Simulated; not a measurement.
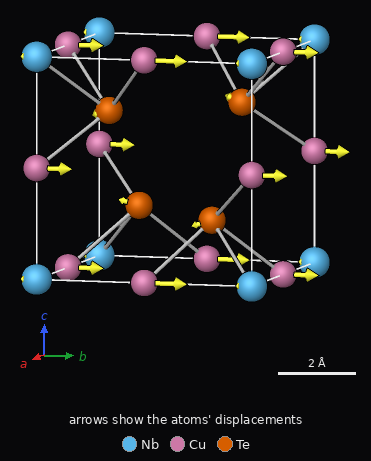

One vibrational mode of crystalline NbCu$_{3}$Te$_{4}$ at the zone centre. The yellow arrows give the relative displacements of the atoms. A ball-and-stick model of the cell of the calculation, seen slightly off an axis.

Level of theory: DFT PBEsol, scalar-relativistic, plane waves, PAW. (plane-wave cutoff 420 eV; k-point mesh 6 × 6 × 6; occupations gaussian; smearing width 0.05 eV; no spin polarisation)

Frequencies are those without the non-analytic (LO–TO) term.

Give the symmetry, activity and frequency of this mode.

Answer. This is the T₂ mode (triply degenerate; one member of the set is drawn) at 179 cm⁻¹, optical level 7 of 8, counted from below, infrared- and Raman-active by symmetry. The kinetic energy is shared as Cu 72 %, Te 27 %, Nb 1 %.

The PBEsol phonon run behind this took 5.5 min of wall time on 2 threads of Arm Neoverse V2, with a peak memory of 1.5 GiB. The host was shared, so the time is rough. The program was a development build.
